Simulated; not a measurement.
The calculation's input:

```
crystal:
  lattice:
    - [5.6736500391, 1.0e-10, 0.0]
    - [-2.8368250196, 4.913525066, 0.0]
    - [0.0, 0.0, 4.7218776743]
  atoms:
    - { symbol: Ag, position: [0.0, 0.5, 0.5] }
    - { symbol: Ag, position: [0.0, 0.0, 0.5] }
    - { symbol: Ag, position: [0.5, 0.5, 0.5] }
    - { symbol: Ag, position: [0.5, 0.0, 0.5] }
    - { symbol: Pd, position: [0.3333333333, 0.1666666667, 0.0] }
    - { symbol: Pd, position: [0.3333333333, 0.6666666667, 0.0] }
    - { symbol: Pd, position: [0.8333333333, 0.1666666667, 0.0] }
    - { symbol: Pd, position: [0.8333333333, 0.6666666667, 0.0] }
    - { symbol: H, position: [0.1666666667, 0.3333333333, 0.2222222222] }
basis:
  ecutwfc: 420
kpoints:
  mp_grid: { grid: [6, 6, 6] }
hamiltonian:
  xc: pbe
scf:
  occupations: { method: gaussian, width: 0.1 }
output:
  forces: true
  stress: true
  eigenvalues: true
  write_density: true
  write_potential: true
  elf: true
  volumetric_format: npy
relax:
  adjacent_minimum: "off"
  f_tol: 0.025
  max_steps: 70
  cell: { stress_tol: 0.12 }
```

Launched as:

```sh
dft run input.yaml --threads 2 --pin off --max-ram 5120MiB --backend cpu --events-out ev --progress --plain --runs-dir out
```

Below, planes, directions and counts refer to the conventional cell (a = 5.76 Å, b = 5.76 Å, c = 4.71 Å, α = 90.00°, β = 90.00°, γ = 120.00°).

The fields are those of the relaxed geometry.

Space group P3m1; a cell that goes back to a database of computed crystals (as listed there, or changed since), not necessarily the ambient phase; computed without spin polarisation.

Method: DFT PBE, scalar-relativistic, plane waves, PAW.

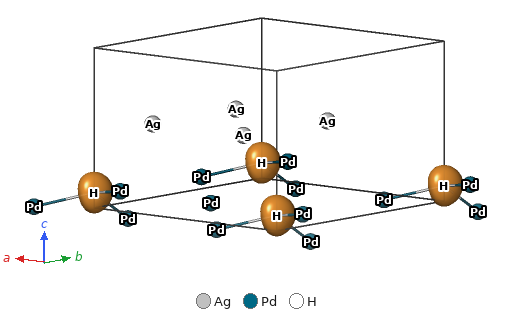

Ag4HPd4. Isosurface of the ELF at 0.65 (orange), seen at an oblique angle. Core shells and regions of very low density are left out. Sticks mark near contacts.

Q: Where are the electrons localised?

A: At this value the surface marks out one region around a hydrogen nucleus, counted in one cell of 9 atoms. Regions shared between cells count once.

Values along some short contacts:
Pd–H (1.76 Å): the ELF climbs to about 1 towards the hydrogen. Ag–H (2.60 Å): the ELF climbs to about 0.95 towards the hydrogen.

Run time: the PBE cell relaxation behind this (9 atoms in its input) needed 69 s of wall time on 2 threads of Intel Xeon 6975P-C (Granite Rapids), with a peak memory of 0.68 GiB. The host was shared, and the program was a development build.
